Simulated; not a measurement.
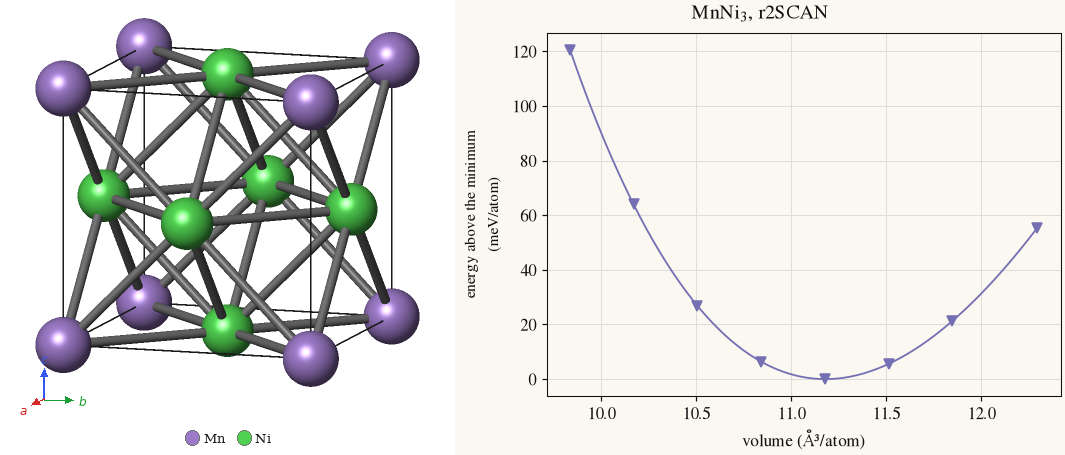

The figure shows the energy above the minimum against volume for MnNi₃, space group Pm-3m (No. 221). The conventional cell is drawn beside the plot.

The given structure:
```
CELL_PARAMETERS angstrom
3.54911 0.00000 0.00000
0.00000 3.54911 0.00000
0.00000 0.00000 3.54911
ATOMIC_POSITIONS crystal
Mn 0.00000 0.00000 0.00000
Ni 0.00000 0.50000 0.50000
Ni 0.50000 0.00000 0.50000
Ni 0.50000 0.50000 0.00000
```

How it was computed, with an electronic-structure code: third-order Birch-Murnaghan fit to density functional energies at scaled volumes of the given relaxed cell, shape and atoms relaxed at each volume (as far as symmetry leaves them free); energies count from the fitted minimum; plane waves with PAW datasets, Γ-centred k mesh. Level: r2SCAN, collinear spin. The state reached is ferromagnetic.

wave cutoff 500 eV; k mesh 12×12×12; occupations Gaussian; smearing width 0.1 eV.

From this curve and the settings, what does the calculation give for the pressure and largest moment at the same points?

The pressure falls from 32.29 GPa at volume 9.835 Å³/atom to −14.43 GPa at 12.294 Å³/atom, and changes sign near 11.18 Å³/atom. The largest moment rises from 3.26 μB at volume 9.835 Å³/atom to 3.72 μB at 12.294 Å³/atom.

```csv
volume (Å³/atom),pressure (GPa),largest moment (μB)
9.835,32.29,3.26
10.170,22.11,3.35
10.506,13.51,3.42
10.841,6.21,3.49
11.176,0.00,3.55
11.512,-5.25,3.60
11.847,-9.66,3.65
12.294,-14.43,3.72
```

Caveats: state may not be the lowest.

Wall times with 4 atoms in the input, where recorded: r2SCAN single point (7 runs), 1.7 to 2.3 min each; r2SCAN cell relaxation, 9.7 min. They ran on one thread of Arm Neoverse V1. Launch command: `dft run input.yaml --threads 1 --pin off --max-ram 2560MiB --backend cpu --events-out ev --progress --plain --runs-dir out`. The times give a sense of scale, and aren't a controlled comparison. The hosts were shared, and the program was a development build.
